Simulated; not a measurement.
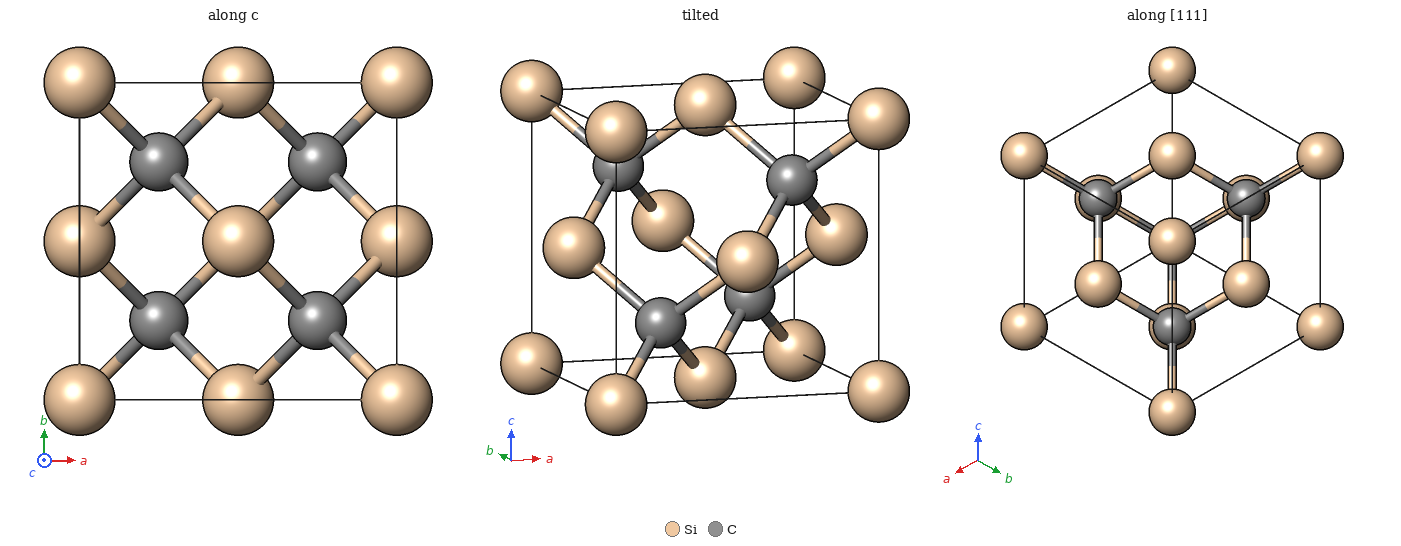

A ball-and-stick picture of a crystal structure, seen along the c axis, slightly off an axis and along [111]. Lines trace the edges of the conventional unit cell. Cell: a = 4.465 Å, b = 4.465 Å, c = 4.465 Å, α = 90.00°, β = 90.00°, γ = 90.00°.

The structure is one of SiC. Its lattice is face-centred cubic, its space group F-43m (No. 216). It adopts the structure known as zinc blende (sphalerite type). Cell content: 4 Si, 4 C, that is 4 formula units. The neighbours of Si are four C in a tetrahedral arrangement at about 1.9 Å. The C atoms are each bonded to four Si in a tetrahedral arrangement at about 1.9 Å. The bonds build a three-dimensional framework.

The model was built from a structure as deposited in the Crystallography Open Database. The cell was then strained or its atoms displaced on purpose. An electronic-structure calculation with the program was run on it.

At this level of theory the run's own cell isn't at rest (stretched, at -15 GPa), so its distances can differ from those at equilibrium, the more so the softer the solid.

Timing: the r2SCAN single point behind this (2 atoms in its input) took 1.2 s of wall time on 2 threads of Arm Neoverse V2, with a peak memory of 0.32 GiB. The command was `dft run input.yaml --threads 2 --pin off --max-ram 5120MiB --backend cpu --events-out ev --progress --plain --runs-dir out`. The host was shared, and the program was a development build.
